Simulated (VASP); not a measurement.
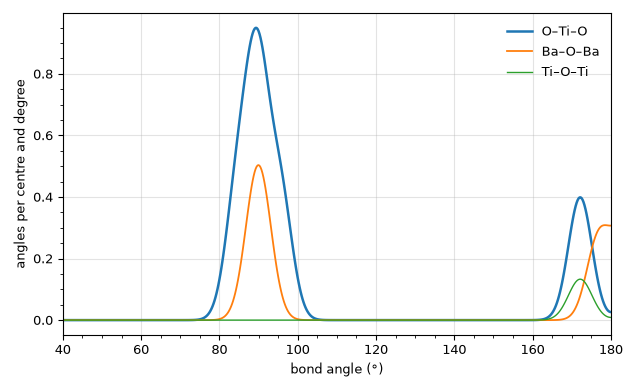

Bond-angle distributions computed from the structure of BaTiO3; each angle is a Gaussian of σ = 3.0°. Bonds counted: O–Ti up to 2.40 Å, Ba–O up to 3.43 Å. Structure used: an entry of the Crystallography Open Database, as set up for an electronic-structure calculation.

### Where do the angles cluster?

O–Ti–O: 85–96° (12 per centre); 172° (3 per centre)
Ba–O–Ba: 89–91° (4 per centre); 177° (2 per centre)
Ti–O–Ti: 172° (1 per centre)

### What coordination geometry do the angles point to, counting the bonds named above alone?

Ti has 6 O neighbours in an octahedral arrangement (distorted).

The structure has space group R3m (No. 160); other forms of this composition would give other results.

Time and hardware: the PBE single point behind this (5 atoms in its input) needed 1.8 min on one MPI rank of Intel Xeon Platinum 8375C (Ice Lake). Command: `mpirun -np 1 vasp_std > vasp.out`. The host was shared, so the time is rough.
